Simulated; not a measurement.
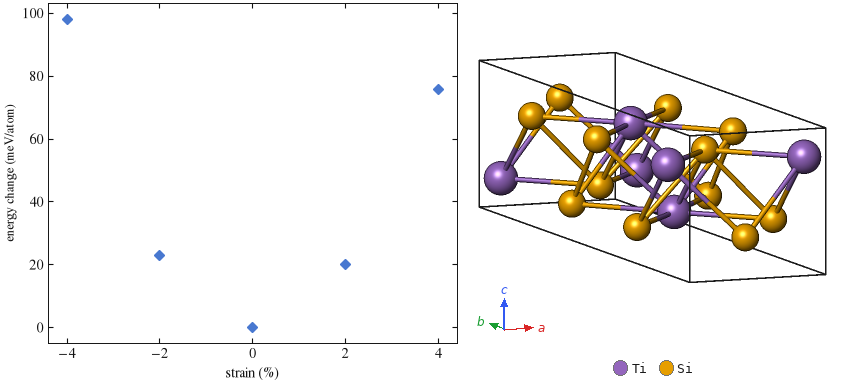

Plotted: energy change against strain for TiSi₂, space group Cmcm (No. 63). The cell is drawn beside the plot.

Structure:
```
CELL_PARAMETERS angstrom
3.54761 0.00000 0.00000
0.00000 13.56069 0.00000
0.00000 0.00000 3.57922
ATOMIC_POSITIONS crystal
Ti 0.50000 0.60318 0.75000
Ti 0.00000 0.89682 0.25000
Ti 0.00000 0.10318 0.75000
Ti 0.50000 0.39682 0.25000
Si 0.50000 0.94085 0.75000
Si 0.00000 0.55915 0.25000
Si 0.00000 0.75017 0.75000
Si 0.50000 0.74983 0.25000
Si 0.00000 0.44085 0.75000
Si 0.50000 0.05915 0.25000
Si 0.50000 0.25017 0.75000
Si 0.00000 0.24983 0.25000
```

Computed with an electronic-structure code: energy, stress and cell of a relaxed crystal along a series of strains, atoms and what the cell freedom names relaxed within the symmetry; stress is positive in compression; plane waves with PAW datasets, Γ-centred k mesh; energies extrapolated to zero smearing. Level: PBE, no spin polarisation.

```tsv
setting	value
wave cutoff	420 eV
k mesh	10×4×10
occupations	Gaussian
smearing width	0.1 eV
strain kind	isotropic
cell freedom	cell held, all vectors scaled
```

From this curve and the settings, what does the calculation give for the stress xx, stress yy and stress zz at the same points?

The stress xx falls from 22.91 GPa at strain −4 % to −12.87 GPa at 4 %, and changes sign near 0 %. The stress yy falls from 16.37 GPa at strain −4 % to −9.65 GPa at 4 %, and changes sign near 0 %. The stress zz falls from 24.17 GPa at strain −4 % to −14.01 GPa at 4 %, and changes sign near 0 %.

| strain (%) | stress xx (GPa) | stress yy (GPa) | stress zz (GPa) |
| --- | --- | --- | --- |
| −4 | 22.91 | 16.37 | 24.17 |
| −2 | 9.91 | 7.14 | 10.54 |
| 0 | 0.02 | −0.01 | 0.00 |
| 2 | −7.42 | −5.50 | −8.02 |
| 4 | −12.87 | −9.65 | −14.01 |

Wall time of the runs with 12 atoms in the input: PBE single point, 66 s on one thread of Intel Xeon Platinum 8375C (Ice Lake); PBE relaxation (4 runs), 4.3 to 5.4 min each on one thread of Arm Neoverse V1. Launch command: `dft run input.yaml --threads 1 --pin off --max-ram 2560MiB --backend cpu --events-out ev --progress --plain --runs-dir out`. The times give a sense of scale, and aren't a controlled comparison. The hosts were shared with other jobs. The program was a development build.
